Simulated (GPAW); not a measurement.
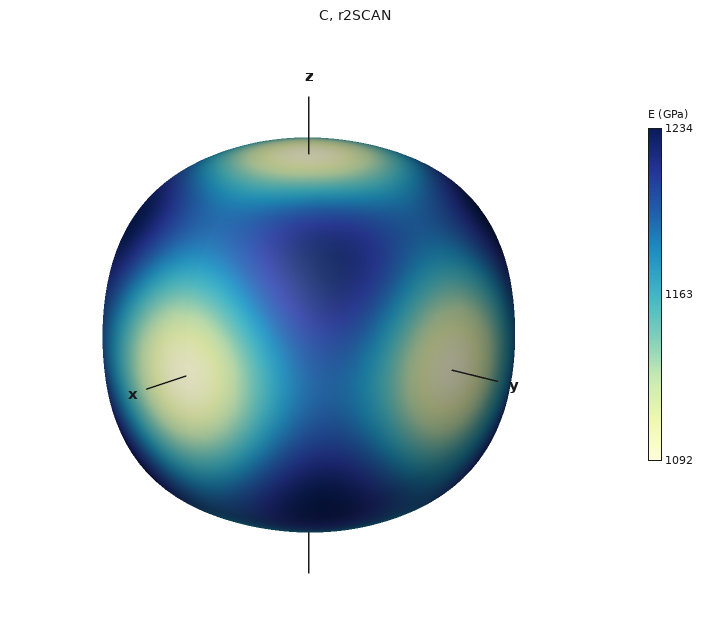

Calculation (GPAW 26.7.0): PAW DFT in plane waves, on a grid or in atomic orbitals, no spin polarisation; elastic constants in Voigt order on the axes of the given cell. Level: r2SCAN.

- k mesh: 9×9×9
- occupations: Fermi–Dirac
- smearing width: 0.05 eV
- potentials: GPAW PAW data sets (gpaw data 1.2.1)
- wave cutoff: 800 eV
- read at: relaxed cell
- program settings: basis pw, grid held yes

The given structure:
```yaml
crystal:
  lattice:
    - [0.00000, 1.77930, 1.77930]
    - [1.77930, 0.00000, 1.77930]
    - [1.77930, 1.77930, 0.00000]
  atoms:
    - { symbol: C, position: [0.75000, 0.75000, 0.75000] }
    - { symbol: C, position: [0.50000, 0.50000, 0.50000] }
```

**Figure.** Young's modulus as a surface whose radius and colour give its value in each direction for C, space group Fd-3m (No. 227).

The cell shown is the relaxed one, at which the result was read.

Over all directions E runs from 1092 to 1234 GPa, a ratio of 1.13. E is 1092 GPa along x, y and z alike, and 1234 GPa along the body diagonal x + y + z. The Hill averages are K = 453 GPa and G = 550 GPa; K/G = 0.82.

Cost: the r2SCAN elastic-constant run behind this (2 atoms in its input) needed 6.7 min of wall time on one thread of Arm Neoverse V1. The host was shared with other jobs.
